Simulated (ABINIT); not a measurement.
## Phonon calculation of TiAl (part 1 of 2)

- system: TiAl (P4/mmm, 2 atoms in the cell)
- method: Kohn-Sham DFT of a periodic cell, LDA, PseudoDojo NC SR LDA v0.4.1 standard, no spin polarisation (ABINIT 10.8.3)

The structure derives from an entry of the Crystallography Open Database.

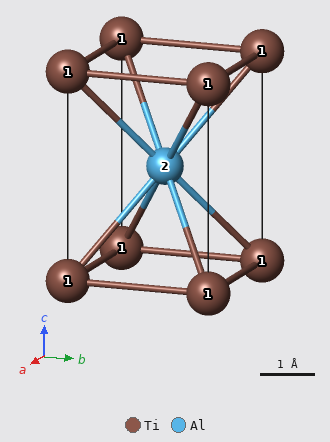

*The input geometry (ball-and-stick view of the cell of the calculation, seen slightly off an axis; atoms are numbered from 1 in the order of the input). An atom can appear more than once, as a periodic image.*

Summary

```json
{"quantity": "outcome", "value": "converged"}
{"quantity": "space group (tolerance 0.01 Å)", "value": "P4/mmm (123)"}
{"quantity": "electrons treated", "value": "15"}
{"quantity": "free energy", "value": "−1680.0063 eV"}
{"quantity": "Fermi energy", "value": "8.717 eV"}
{"quantity": "gap on the k-point mesh", "value": "none (metallic)"}
{"quantity": "pressure", "value": "−8.01 GPa"}
{"quantity": "largest force (length of the vector)", "value": "under 0.001 eV/Å"}
{"quantity": "hardware", "value": "4 threads of Arm Neoverse V2, 24 GiB of memory available, shared host"}
```

Remarks

Points of doubt noted for this run: cutoff too low for stress. The cell is under a tension of 8.0 GPa at this level, so it is not at its volume of zero pressure.

Input
```
# Datasets
ndtset 2

# Pseudopotentials
pp_dirpath "./"
pseudos "Ti.upf, Al.upf"

# Structure
acell 5.3617199334 5.3617199334 7.6705873125
rprim
     1.0000000000     0.0000000000     0.0000000000
     0.0000000000     1.0000000000     0.0000000000
     0.0000000000     0.0000000000     1.0000000000
ntypat 2
znucl 22 13
natom 2
typat 1 2
xred
            0.0            0.0            0.0
            1/2            1/2            1/2

# Plane-wave basis
ecut 35.0

# k points
ngkpt 12 12 8
nshiftk 1
shiftk 0.0 0.0 0.0

# Exchange and correlation
ixc 7

# Bands and occupations
nband 16
occopt 3
tsmear 0.1 eV

# SCF cycle
nstep 80

# Output
prteig 0
prtebands 0
prtwf 0
prtden 0
prtpot 0

# Dataset 1: ground state
kptopt1 1
tolvrs1 1.0e-15
prtwf1 1
tolwfr1 1.0e-14
nbdbuf1 4
nline1 6

# Dataset 2: response at q = 0 to atomic displacements
rfphon2 1
rfatpol2 1 2
rfdir2 1 1 1
getwfk2 1
kptopt2 2
nqpt2 1
qpt2 0.0 0.0 0.0
tolvrs2 1.0e-8
```

File mrgddb.in
```
merged_DDB
TiAl
2
runo_DS1_DDB
runo_DS2_DDB
```

File anaddb.abi
```
ddb_filepath "merged_DDB"
output_file "anaddb.abo"
outdata_prefix "ana"
asr 1
chneut 0
dipdip 0
dieflag 0
enunit 0
eivec 1
nph1l 1
qph1l 0.0 0.0 0.0 1.0
```

Command:
```bash
mpirun --bind-to none -np 4 abinit run.abi > log 2>&1
mrgddb < mrgddb.in > mrgddb.log 2>&1
anaddb anaddb.abi > anaddb.log 2>&1
```

Output
```
.Version 10.8.3 of ABINIT
 DATASET    1 : space group P4/m m m (#123); Bravais tP (primitive tetrag.)
================================================================================
 Values of the parameters that define the memory need for DATASET  1.
     intxc =       0    ionmov =       0      iscf =       7    lmnmax =       6
     lnmax =       6     mgfft =      45  mpssoang =       3    mqgrid =    3001
     natom =       2  nloc_mem =       1    nspden =       1   nspinor =       1
    nsppol =       1      nsym =      16    n1xccc =    2501    ntypat =       2
    occopt =       3   xclevel =       1
       mpw =        2212          nfft =       40500          nkpt =         140
================================================================================
================================================================================

 DATASET    2 : space group P4/m m m (#123); Bravais tP (primitive tetrag.)
================================================================================
 Values of the parameters that define the memory need for DATASET  2 (RF).
     intxc =       0      iscf =       7    lmnmax =       6     lnmax =       6
     mgfft =      45  mpssoang =       3    mqgrid =    3001     natom =       2
  nloc_mem =       1    nspden =       1   nspinor =       1    nsppol =       1
      nsym =      16    n1xccc =    2501    ntypat =       2    occopt =       3
   xclevel =       1
      nfft =       40500          nkpt =         580
================================================================================
================================================================================

--------------------------------------------------------------------------------
------------- Echo of variables that govern the present computation ------------
--------------------------------------------------------------------------------
 -outvars: echo values of preprocessed input variables --------
            acell      5.3617199334E+00  5.3617199334E+00  7.6705873125E+00 Bohr
              amu      4.78800000E+01  2.69815390E+01
             ecut      3.50000000E+01 Hartree
           getwfk1          0
           getwfk2          1
                       outvar_i_n : Printing only first  50 k-points.
              ixc           7
           jdtset        1    2
                       outvar_i_n : Printing only first  50 k-points.
           kptopt1          1
           kptopt2          2
         kptrlatt       12    0    0      0   12    0      0    0    8
          kptrlen      6.13646985E+01
            natom           2
            nband1         16
            nband2         16
           nbdbuf1          4
           nbdbuf2          2
           ndtset           2
            ngfft          30      30      45
             nkpt1        140
             nkpt2        580
            nline1          6
            nline2          4
             nqpt1          0
             nqpt2          1
            nstep          80
             nsym          16
           ntypat           2
                       prtocc : prtvol=0, do not print more k-points.
                       prtocc : prtvol=0, do not print more k-points.
           occopt           3
        optdriver1          0
        optdriver2          1
           prtden           0
        prtebands           0
           prteig           0
            prtwf1          1
            prtwf2          0
           rfphon1          0
           rfphon2          1
          spgroup         123
           tolvrs1     1.00000000E-15
           tolvrs2     1.00000000E-08
           tolwfr1     1.00000000E-14
           tolwfr2     0.00000000E+00
           tsmear      3.67493222E-03 Hartree
            typat      1  2
                       outvars : Printing only first  50 k-points.
           xangst      0.0000000000E+00  0.0000000000E+00  0.0000000000E+00
                       1.4186499990E+00  1.4186499990E+00  2.0295499986E+00
            xcart      0.0000000000E+00  0.0000000000E+00  0.0000000000E+00
                       2.6808599667E+00  2.6808599667E+00  3.8352936563E+00
             xred      0.0000000000E+00  0.0000000000E+00  0.0000000000E+00
                       5.0000000000E-01  5.0000000000E-01  5.0000000000E-01
            znucl       22.00000   13.00000

================================================================================

 chkinp: Checking input parameters for consistency, jdtset=   1.

 chkinp: Checking input parameters for consistency, jdtset=   2.

================================================================================
== DATASET  1 ==================================================================

--- !DatasetInfo
iteration_state: {dtset: 1, }
dimensions: {natom: 2, nkpt: 140, mband: 16, nsppol: 1, nspinor: 1, nspden: 1, mpw: 2212, }
cutoff_energies: {ecut:  35.0, pawecutdg:  -1.0, }
electrons: {nelect:   1.50000000E+01, charge:   0.00000000E+00, occopt:   3.00000000E+00, tsmear:   3.67493222E-03, }
meta: {optdriver: 0, ionmov: 0, optcell: 0, iscf: 7, paral_kgb: 0, }
...

 Exchange-correlation functional for the present dataset will be:
  LDA: Perdew-Wang 92 LSD fit to Ceperley-Alder data - ixc=7
  J.P.Perdew and Y.Wang, PRB 45, 13244 (1992)

 Real(R)+Recip(G) space primitive vectors, cartesian coordinates (Bohr,Bohr^-1):
 R(1)=  5.3617199  0.0000000  0.0000000  G(1)=  0.1865073  0.0000000  0.0000000
 R(2)=  0.0000000  5.3617199  0.0000000  G(2)=  0.0000000  0.1865073  0.0000000
 R(3)=  0.0000000  0.0000000  7.6705873  G(3)=  0.0000000  0.0000000  0.1303681
 Unit cell volume ucvol=  2.2051436E+02 bohr^3
 Angles (23,13,12)=  9.00000000E+01  9.00000000E+01  9.00000000E+01 degrees

 getcut: wavevector=  0.0000  0.0000  0.0000  ngfft=  30  30  45
         ecut(hartree)=     35.000   => boxcut(ratio)=   2.10096

--- Pseudopotential description ------------------------------------------------
- pspini: atom type   1  psp file is ./Ti.upf
  22.00000  12.00000  180309                  znucl, zion, pspdat
12 -1012 2 -1 1568                            pspcod,pspxc,lmax,lloc,mmax
     nproj     2     2     2

- pspini: atom type   2  psp file is ./Al.upf
  13.00000   3.00000  180309                  znucl, zion, pspdat
12 -1012 2 -1 1854                            pspcod,pspxc,lmax,lloc,mmax
     nproj     2     2     2

   2.31270353E+02                                ecore*ucvol(ha*bohr**3)
--------------------------------------------------------------------------------

================================================================================

--- !BeginCycle
iteration_state: {dtset: 1, }
solver: {iscf: 7, nstep: 80, nline: 6, wfoptalg: 0, }
tolerances: {tolwfr: 1.00E-14, tolvrs: 1.00E-15, }
...

     iter   Etot(hartree)      deltaE(h)  residm     vres2
 ETOT  1  -61.710888643387    -6.171E+01 3.611E-02 2.574E+01
 ETOT  2  -61.727787597927    -1.690E-02 7.975E-06 5.297E+01
 ETOT  3  -61.738650176599    -1.086E-02 1.883E-04 2.346E+00
 ETOT  4  -61.739087543255    -4.374E-04 6.693E-06 1.308E-02
 ETOT  5  -61.739091669694    -4.126E-06 3.564E-07 8.999E-04
 ETOT  6  -61.739091885403    -2.157E-07 8.502E-09 3.282E-06
 ETOT  7  -61.739091886495    -1.092E-09 2.612E-11 1.088E-07
 ETOT  8  -61.739091886517    -2.210E-11 5.741E-13 1.082E-09
 ETOT  9  -61.739091886518    -1.535E-12 9.996E-15 2.435E-11
 ETOT 10  -61.739091886518    -4.974E-14 9.974E-15 3.990E-13
 ETOT 11  -61.739091886519    -6.253E-13 9.992E-15 1.496E-15
 ETOT 12  -61.739091886519     9.237E-14 9.993E-15 6.635E-18

 At SCF step   12  max residual=  9.99E-15 < tolwfr=  1.00E-14 AND vres2   =  6.64E-18 < tolvrs=  1.00E-15 =>converged.

 Cartesian components of stress tensor (hartree/bohr^3)
  sigma(1 1)=  2.80057091E-04  sigma(3 2)=  0.00000000E+00
  sigma(2 2)=  2.80057091E-04  sigma(3 1)=  0.00000000E+00
  sigma(3 3)=  2.56166939E-04  sigma(2 1)=  0.00000000E+00

--- !ResultsGS
iteration_state: {dtset: 1, }
comment   : Summary of ground state results
lattice_vectors:
- [  5.3617199,   0.0000000,   0.0000000, ]
- [  0.0000000,   5.3617199,   0.0000000, ]
- [  0.0000000,   0.0000000,   7.6705873, ]
lattice_lengths: [   5.36172,    5.36172,    7.67059, ]
lattice_angles: [ 90.000,  90.000,  90.000, ] # degrees, (23, 13, 12)
lattice_volume:   2.2051436E+02
convergence: {deltae:  9.237E-14, res2:  6.635E-18, residm:  9.993E-15, diffor: null, }
etotal    :  -6.17390919E+01
entropy   :   0.00000000E+00
fermie    :   3.20344498E-01
cartesian_stress_tensor: # hartree/bohr^3
- [  2.80057091E-04,   0.00000000E+00,   0.00000000E+00, ]
- [  0.00000000E+00,   2.80057091E-04,   0.00000000E+00, ]
- [  0.00000000E+00,   0.00000000E+00,   2.56166939E-04, ]
pressure_GPa:  -8.0053E+00
xred      :
- [  0.0000E+00,   0.0000E+00,   0.0000E+00, Ti]
- [  5.0000E-01,   5.0000E-01,   5.0000E-01, Al]
cartesian_forces: # hartree/bohr
- [ -0.00000000E+00,  -0.00000000E+00,  -0.00000000E+00, ]
- [ -0.00000000E+00,  -0.00000000E+00,  -0.00000000E+00, ]
force_length_stats: {min:   0.00000000E+00, max:   0.00000000E+00, mean:   0.00000000E+00, }
...

 Integrated electronic density in atomic spheres:
 ------------------------------------------------
 Atom  Sphere_radius  Integrated_density
    1        2.00000          9.54964091
    2        2.00000          0.94472031
================================================================================

 ----iterations are completed or convergence reached----

 Mean square residual over all n,k,spin=   62.681E-16; max=  99.931E-16
 reduced coordinates (array xred) for    2 atoms
       0.000000000000      0.000000000000      0.000000000000
       0.500000000000      0.500000000000      0.500000000000
 rms dE/dt=  0.0000E+00; max dE/dt=  0.0000E+00; dE/dt below (all hartree)
    1       0.000000000000      0.000000000000      0.000000000000
    2       0.000000000000      0.000000000000      0.000000000000

 cartesian coordinates (angstrom) at end:
    1      0.00000000000000     0.00000000000000     0.00000000000000
    2      1.41864999903739     1.41864999903739     2.02954999863147

 cartesian forces (hartree/bohr) at end:
    1     -0.00000000000000    -0.00000000000000    -0.00000000000000
    2     -0.00000000000000    -0.00000000000000    -0.00000000000000
 frms,max,avg= 0.0000000E+00 0.0000000E+00   0.000E+00  0.000E+00  0.000E+00 h/b

 cartesian forces (eV/Angstrom) at end:
    1     -0.00000000000000    -0.00000000000000    -0.00000000000000
    2     -0.00000000000000    -0.00000000000000    -0.00000000000000
 frms,max,avg= 0.0000000E+00 0.0000000E+00   0.000E+00  0.000E+00  0.000E+00 e/A
 length scales=  5.361719933400  5.361719933400  7.670587312500 bohr
              =  2.837299998075  2.837299998075  4.059099997263 angstroms
 Fermi (or HOMO) energy (hartree) =   0.32034   Average Vxc (hartree)=  -0.40729
 Eigenvalues (hartree) for nkpt= 140  k points:
 kpt#   1, nband= 16, wtk=  0.00087, kpt=  0.0000  0.0000  0.0000 (reduced coord)
  -1.74027   -0.88378   -0.86864   -0.86864   -0.00878    0.25272    0.28933    0.31113
   0.39706    0.39706    0.43650    0.54705    0.62039    0.62039    0.65563    0.83223
      occupation numbers for kpt#   1
   2.00000    2.00000    2.00000    2.00000    2.00000    2.00000    1.99957    1.84914
   0.00000    0.00000    0.00000    0.00000    0.00000    0.00000    0.00000    0.00000
 prteigrs : prtvol=0 or 1, do not print more k-points.

--- !EnergyTerms
iteration_state     : {dtset: 1, }
comment             : Components of total free energy in Hartree
kinetic             :  2.44438047469632E+01
hartree             :  1.67986241308464E+01
xc                  : -9.76465690755203E+00
Ewald energy        : -3.98208456200220E+01
psp_core            :  1.04877685575795E+00
local_psp           : -5.51446224057738E+01
non_local_psp       :  7.02033204190284E-01
internal            : -6.17368859955900E+01
'-kT*entropy'       : -2.20589092876349E-03
total_energy        : -6.17390918865188E+01
total_energy_eV     : -1.68000627580017E+03
band_energy         : -7.20725602488709E+00
...

 Cartesian components of stress tensor (hartree/bohr^3)
  sigma(1 1)=  2.80057091E-04  sigma(3 2)=  0.00000000E+00
  sigma(2 2)=  2.80057091E-04  sigma(3 1)=  0.00000000E+00
  sigma(3 3)=  2.56166939E-04  sigma(2 1)=  0.00000000E+00

-Cartesian components of stress tensor (GPa)         [Pressure= -8.0053E+00 GPa]
- sigma(1 1)=  8.23956408E+00  sigma(3 2)=  0.00000000E+00
- sigma(2 2)=  8.23956408E+00  sigma(3 1)=  0.00000000E+00
- sigma(3 3)=  7.53669156E+00  sigma(2 1)=  0.00000000E+00
```
